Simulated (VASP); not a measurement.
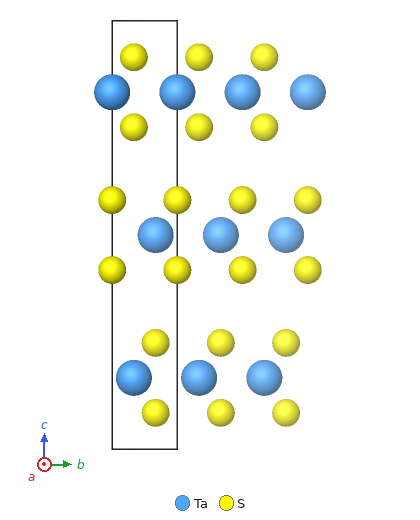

Projection along an edge of the hexagonal mesh, stacking direction c upwards. Every atom sits on one of the three columns of the mesh; call them A, B, C in the order in which they first turn up. The sequence starts with the first layer at or above the cell's origin.

The compound is TaS₂ (space group R3m, No. 160), taken as a cell listed in the Materials Project, as set up for an electronic-structure calculation.

> Read off the stacking sequence over one period.

S(A) – Ta(B) – S(A) – S(C) – Ta(A) – S(C) – S(B) – Ta(C) – S(B) (nine layers in 18.99 Å).

> How are the S layers alone stacked?

S layers alone: AACCBB, a sequence in which some neighbouring layers lie directly above each other.

> Which positions between or in the S layers do the other atoms fill?

Ta: three trigonal-prismatic sites (per hexagonal cell). Three of the six gaps between S layers are empty, 3.23 Å wide.

> What short polytype symbol fits?

Polytype symbol 3R, the symbol of a layered MX2 polytype (number of slabs in the repeat and lattice).

Heights of the layers:

```csv
layer,atoms (column),height (Å),to next (Å)
1,S(A),1.61,1.55
2,Ta(B),3.16,1.55
3,S(A),4.71,3.23
4,S(C),7.94,1.55
5,Ta(A),9.49,1.55
6,S(C),11.04,3.23
7,S(B),14.27,1.55
8,Ta(C),15.82,1.55
9,S(B),17.37,3.23
```

Cost: the PBE single point behind this (3 atoms in its input) took 3.3 min (wall time) on one MPI rank of AMD EPYC 9R45 (Zen 5). The command was `mpirun -np 1 vasp_std > vasp.out`. The host was shared with other jobs.
